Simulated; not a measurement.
System: YbAg, space group Pm-3m (No. 221).

Structure:
```
CELL_PARAMETERS angstrom
3.67870 0.00000 0.00000
0.00000 3.67870 0.00000
0.00000 0.00000 3.67870
ATOMIC_POSITIONS crystal
Yb 0.50000 0.50000 0.50000
Ag 0.00000 0.00000 0.00000
```

Computed with an electronic-structure code: plane-wave DFT, collinear spins; energies at scaled volumes of the given cell, shape and fractions fixed, counted from the fit's minimum, third-order Birch-Murnaghan fit. Level: PBE, collinear spin.

- k mesh: 7×7×7
- occupations: Fermi–Dirac
- smearing width: 0.05 eV
- potentials: built-in PAW
- wave cutoff: 420 eV
- density cutoff: 1680 eV

Describe the result: the energy and pressure against volume. The volume takes the values 23.40, 23.90, 24.39, 24.89, 25.39, 25.89, 26.39 Å³/atom.

A third-order Birch–Murnaghan fit gives V0 = 24.51 Å³/atom, B0 = 46.7 GPa and B′ = 5.0. The energy is 8.01 meV/atom at volume 23.40 Å³/atom and 18.14 meV/atom at 26.39 Å³/atom; the lowest computed point is at volume 24.39 Å³/atom (0.07 meV/atom). The pressure falls from 2.42 GPa at volume 23.40 Å³/atom to −2.87 GPa at 26.39 Å³/atom, and changes sign near 24.51 Å³/atom.

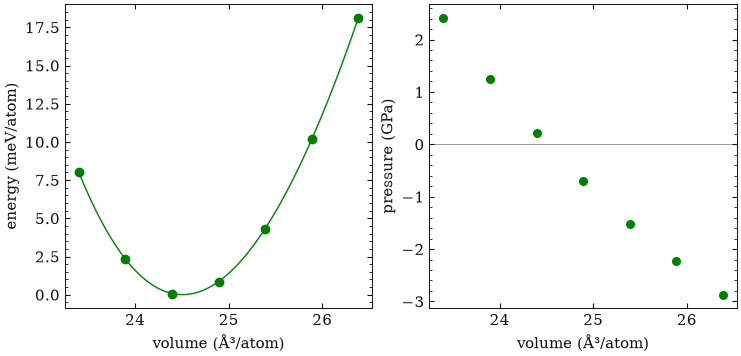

Cost: the PBE equation of state behind this (2 atoms in its input) took 24 s of wall time on 2 threads of Arm Neoverse V1. The host was shared, so the time is rough. The program was a development build.
